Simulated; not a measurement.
Si (C2/m, No. 12): the geometry relaxed with DFT r2SCAN, scalar-relativistic, plane waves, PAW.

```
Si
1.0
    13.84504    0.00000    0.00000
     0.00000    3.84728    0.00000
    -0.74990    0.00000    6.29394
Si
16
Cartesian
  0.1145 0.0000 5.5023
  6.0581 1.9236 0.7917
  0.3271 1.9236 4.1130
  5.8456 0.0000 2.1810
  2.9033 0.0000 0.3612
  3.2693 1.9236 5.9328
  2.7046 1.9236 3.6853
  3.4681 0.0000 2.6086
  7.0371 1.9236 5.5023
  12.9806 0.0000 0.7917
  7.2496 0.0000 4.1130
  12.7681 1.9236 2.1810
  9.8258 1.9236 0.3612
  10.1918 0.0000 5.9328
  9.6271 0.0000 3.6853
  10.3906 1.9236 2.6086
```

Question: What will a HAADF-like image along [110] show? Simulation: incoherent imaging, intensity Z^1.6 per atom, probe width 0.50 Å, thin sample. The probe carries 25 % of its weight in a tail 2.5 times as wide. Shot noise was added.

Answer: The columns repeat on an oblique net of 3.71 × 6.30 Å with an angle of 92° (plane group p2). All columns are alike (Si). The shortest distance between visible columns is 0.77 Å in projection. Along the beam the structure repeats every 7.18 Å.

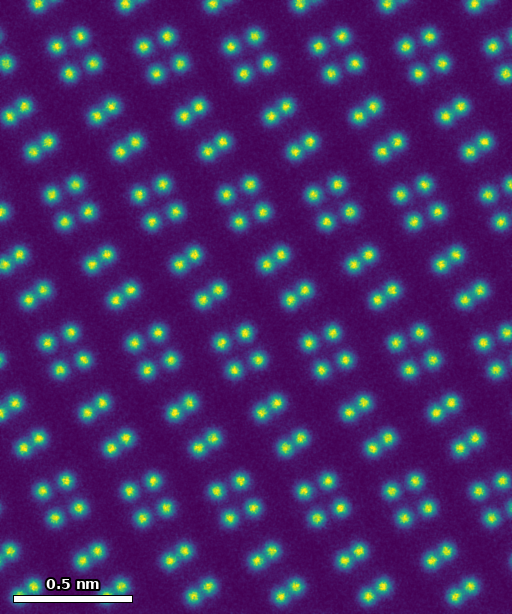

The simulated image.

Timing: the r2SCAN cell relaxation behind this (8 atoms in its input) took 88 s on 4 threads (processor not recorded). The program was a development build.
